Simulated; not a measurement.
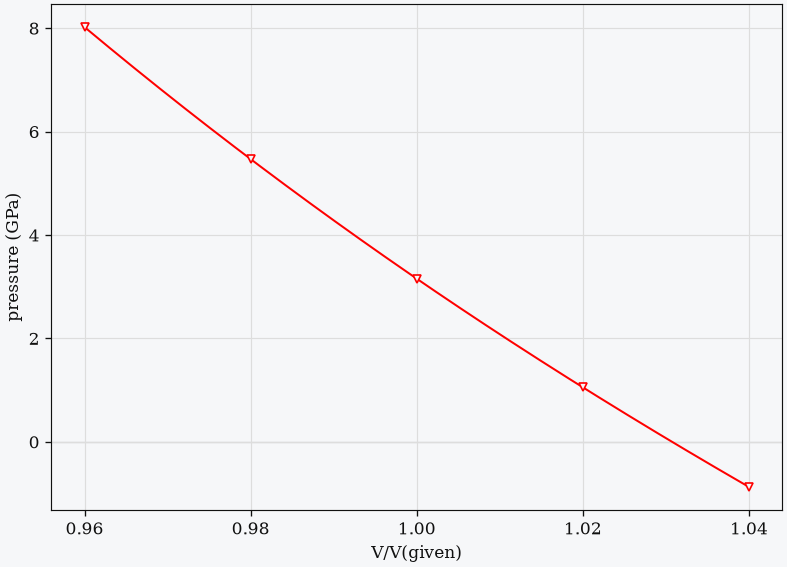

Method: periodic Kohn-Sham DFT of a crystal at fixed atoms, scaled to the stated factor times the given cell; pressure positive in compression. Level: PBE.

```
       setting            value
        method  frozen-core PAW
    relativity           scalar
        k mesh         16×16×16
   occupations      Fermi–Dirac
smearing width          0.03 eV
   wave cutoff           420 eV
       PAW set           soft_2
```

Cell as given: a = 3.140 Å, b = 3.140 Å, c = 3.140 Å, α = 60.00°, β = 60.00°, γ = 60.00°; 1 atom.

Figure. Pressure against V/V(given) for Hf, space group Fm-3m (No. 225).

V(given) is 21.88 Å³/atom.

The pressure falls from 8.022 GPa at V/V(given) 0.96 to −0.872 GPa at 1.04, and changes sign near 1.03. The volume at zero pressure from a fit of the pressures is 22.6 Å³/atom. The bulk modulus from that fit is 98.2 GPa.

Limits of the calculation: no spin-orbit coupling on heavy atoms.

One of the inputs:
```
crystal:
  lattice:
    - [0.0, 2.22, 2.22]
    - [2.22, 0.0, 2.22]
    - [2.22, 2.22, 0.0]
  atoms:
    - { symbol: Hf, position: [0.0, 0.0, 0.0] }
kpoints:
  mp_grid: { grid: [16, 16, 16] }
  band_path:
    path:
      - [0.0, 0.0, 0.0]
      - [0.5, 0.0, 0.5]
      - [0.625, 0.25, 0.625]
      - [0.375, 0.375, 0.75]
      - [0.0, 0.0, 0.0]
      - [0.5, 0.5, 0.5]
      - [0.5, 0.25, 0.75]
      - [0.5, 0.0, 0.5]
    npoints: 8
scf:
  occupations: { method: fermi_dirac, width: 0.03 }
hamiltonian:
  xc: pbe
  pseudopotentials: { kind: paw }
output:
  forces: true
  stress: true
  eigenvalues: true
  efg: { contact_densities: true }
  populations: true
  bader: true
  dos: { projected: true, de: 0.2, e_range: [-14, 8] }
  write_density: true
  write_potential: true
  elf: true
  volumetric_format: npy
```

Command:
```bash
dft run input.yaml --threads 1 --pin off --max-ram 2048MiB --backend cpu --events-out ev --progress --plain --runs-dir out
```

Run times: 5 timed runs behind this took 5.2 to 11 s of wall time each (median 5.4 s), on one thread (processor not recorded). The program was a development build.
